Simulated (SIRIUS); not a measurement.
```
W Si
1.0
     3.21380    0.00000    0.00000
     0.00000    3.21380    0.00000
     0.00000    0.00000    7.82990
W Si
2 4
Direct
  0.00000 0.00000 0.00000
  0.50000 0.50000 0.50000
  0.00000 0.00000 0.66530
  0.50000 0.50000 0.16530
  0.00000 0.00000 0.33470
  0.50000 0.50000 0.83470
```

Space group I4/mmm.

Method: SIRIUS, Kohn-Sham DFT of a periodic cell, PBE, all-electron FP-LAPW.

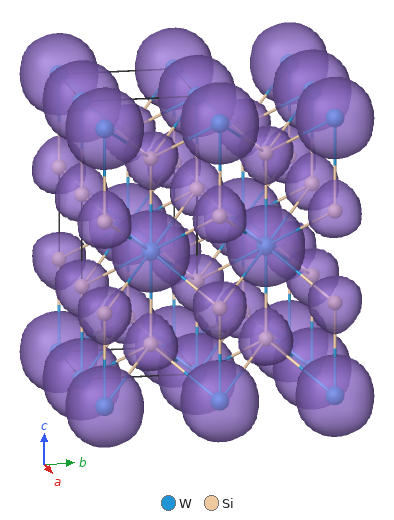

Si₂W. Isosurface of the total electron density at 0.5 e/Å³ (purple), seen slightly off an axis. Sticks mark near contacts.

**Which contacts does the surface bridge?**

At this value the density breaks into separate islands. It bridges none of the near contacts. It is pinched off along the shortest Si–W (2.62 Å) contacts. On the grid the lowest density along these lines, outside the cores, is 0.42 e/Å³ (Si–W, 2.62 Å).

Timing: a run of the PBE band structure behind this (3 atoms in its input) took 4.9 min (wall time) on one thread of Arm Neoverse V1. The host was shared with other jobs.
